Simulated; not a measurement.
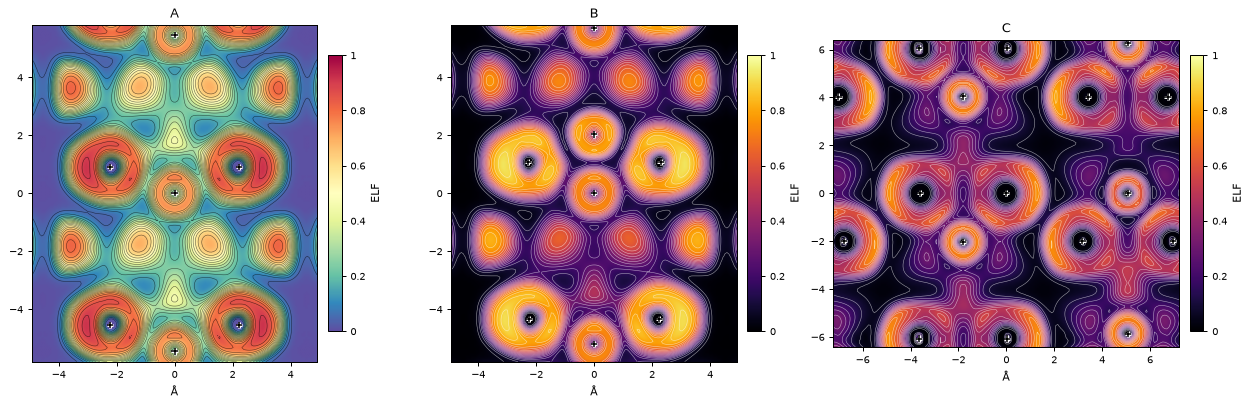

The electron localisation function of 3 systems, each on a plane through atoms (crosses mark nuclei in the plane).

All numbers below come from DFT PBE+D3(BJ), scalar-relativistic, plane waves, PAW.

System 1: MoS2, the (110) plane of the calculation cell. Space group P-6m2; a structure from a database of computed crystals, not necessarily the ambient phase; computed without spin polarisation.

```
Mo S
1.0
    -3.14950    5.45510   -6.64571
     6.29901    0.00000   -6.64571
    -3.14950   -5.45510   -6.64571
Mo S
12 24
Direct
  0.33333 0.33333 0.33333
  0.00000 0.50000 0.50000
  0.66667 0.16667 0.16667
  0.50000 0.00000 0.50000
  0.16667 0.66667 0.16667
  0.83333 0.83333 0.33333
  0.50000 0.50000 0.00000
  0.16667 0.16667 0.66667
  0.83333 0.33333 0.83333
  0.33333 0.83333 0.83333
  0.00000 0.00000 0.00000
  0.66667 0.66667 0.66667
  0.25475 0.08808 0.42141
  0.92141 0.25475 0.58808
  0.58808 0.92141 0.25475
  0.42141 0.75475 0.58808
  0.08808 0.42141 0.25475
  0.75475 0.58808 0.42141
  0.42141 0.25475 0.08808
  0.08808 0.92141 0.75475
  0.75475 0.08808 0.92141
  0.25475 0.58808 0.92141
  0.92141 0.75475 0.08808
  0.58808 0.42141 0.75475
  0.07859 0.91192 0.24525
  0.74525 0.07859 0.41192
  0.41192 0.74525 0.07859
  0.24525 0.57859 0.41192
  0.91192 0.24525 0.07859
  0.57859 0.41192 0.24525
  0.24525 0.07859 0.91192
  0.91192 0.74525 0.57859
  0.57859 0.91192 0.74525
  0.07859 0.41192 0.74525
  0.74525 0.57859 0.91192
  0.41192 0.24525 0.57859
```

System 2: Mo12S24F (cell charge −1, with a compensating background) (cell with a defect), the (110) plane of the calculation cell. Computed without spin polarisation.

```cif
data_structure
_symmetry_space_group_name_H-M 'P 1'
_symmetry_Int_Tables_number 1
_cell_length_a 9.1566
_cell_length_b 9.1566
_cell_length_c 9.1566
_cell_angle_alpha 73.133
_cell_angle_beta 73.133
_cell_angle_gamma 73.133
_cell_volume 685.07
loop_
_atom_site_label
_atom_site_type_symbol
_atom_site_fract_x
_atom_site_fract_y
_atom_site_fract_z
_atom_site_occupancy
Mo1 Mo 0.33596 0.33086 0.32983 1
Mo2 Mo 0.99873 0.50141 0.49604 1
Mo3 Mo 0.66243 0.16511 0.16864 1
Mo4 Mo 0.50125 0.99938 0.49512 1
Mo5 Mo 0.16448 0.66260 0.16958 1
Mo6 Mo 0.83299 0.82789 0.33486 1
Mo7 Mo 0.49622 0.50235 0.99809 1
Mo8 Mo 0.18467 0.16507 0.64631 1
Mo9 Mo 0.81269 0.35106 0.83230 1
Mo10 Mo 0.33502 0.82881 0.83234 1
Mo11 Mo 0.99868 0.97908 0.01829 1
Mo12 Mo 0.66150 0.66763 0.66660 1
S1 S 0.26064 0.08483 0.40897 1
S2 S 0.91928 0.26151 0.57712 1
S3 S 0.58844 0.91780 0.25303 1
S4 S 0.41941 0.75483 0.58503 1
S5 S 0.08862 0.41770 0.25364 1
S6 S 0.75141 0.58580 0.42206 1
S7 S 0.42003 0.25501 0.08493 1
S8 S 0.09513 0.90989 0.75289 1
S9 S 0.74351 0.08566 0.92874 1
S10 S 0.25132 0.58641 0.92224 1
S11 S 0.91844 0.74174 0.09426 1
S12 S 0.57535 0.42703 0.75206 1
S13 S 0.07899 0.90328 0.25559 1
S14 S 0.74615 0.07525 0.41103 1
S15 S 0.40903 0.74447 0.07965 1
S16 S 0.24603 0.57541 0.41170 1
S17 S 0.90241 0.24447 0.08730 1
S18 S 0.57808 0.41242 0.24264 1
S19 S 0.25368 0.06880 0.91170 1
S20 S 0.90886 0.74380 0.57977 1
S21 S 0.57741 0.91254 0.74248 1
S22 S 0.07809 0.42007 0.73602 1
S23 S 0.73689 0.58836 0.91261 1
S24 S 0.42198 0.24538 0.57051 1
F1 F 0.99855 0.16494 0.83217 1
```

System 3: TiTe16W7 (cell with a defect), the (110) plane of the calculation cell. The program warned that a starting moment wasn't kept; spin-polarised, but the moments vanished.

```
CELL_PARAMETERS angstrom
3.49990 -6.06200 0.00000
3.49990 6.06200 0.00000
0.00000 0.00000 13.74281
ATOMIC_POSITIONS crystal
Te 0.33331 0.16585 0.88071
Te 0.83292 0.16506 0.88307
Te 0.33402 0.66620 0.88311
Te 0.83293 0.66618 0.88311
Te 0.66408 0.33145 0.11188
Te 0.16798 0.33147 0.11188
Te 0.66666 0.83272 0.12892
Te 0.16802 0.83544 0.11184
Te 0.66410 0.33146 0.38756
Te 0.16797 0.33147 0.38756
Te 0.66666 0.83271 0.37051
Te 0.16802 0.83543 0.38760
Te 0.33330 0.16585 0.61849
Te 0.83292 0.16506 0.61611
Te 0.33401 0.66620 0.61608
Te 0.83294 0.66618 0.61608
Ti 0.33336 0.16613 0.24974
W 0.85006 0.19951 0.24972
W 0.29982 0.64940 0.24973
W 0.85017 0.64938 0.24973
W 0.67001 0.33420 0.74959
W 0.16497 0.33422 0.74960
W 0.66660 0.83242 0.74959
W 0.16493 0.82913 0.74960
```

Q: Which map belongs to which system?

A: Panel A is system 1, MoS2: the plane holds Mo and S. Mo–S (2.40 Å): the ELF peaks at about 0.85 in the valence shell of S, 0.8 Å from its nucleus, and is about 0.45 at the midpoint. Panel B is system 2, Mo12S24F: the plane holds Mo, S and F. Mo–F (2.03 Å): the ELF peaks at about 0.80 in the valence shell of F, 0.6 Å from its nucleus, and drops to about 0.15 between the two atoms; no shared electron pair shows on this line. Panel C is system 3, TiTe16W7: the plane holds Te, Ti and W. Te–W (2.72 Å): the ELF is about 0.60 at the midpoint.

Wall-clock times: PBE+D3(BJ) single point (36 atoms), 5.1 s; PBE+D3(BJ) relaxation (2 runs, 24 to 37 atoms), 31 s to 30 min each. They ran on 4 threads of AMD EPYC 7R43 (Zen 3) or AMD EPYC 9R45 (Zen 5). Launch command: `dft run input.yaml --threads 4 --pin off --max-ram 10240MiB --backend cpu --events-out ev --progress --plain --runs-dir out`. Each time covers all that its run computed. The hosts were shared with other jobs. The program was a development build.
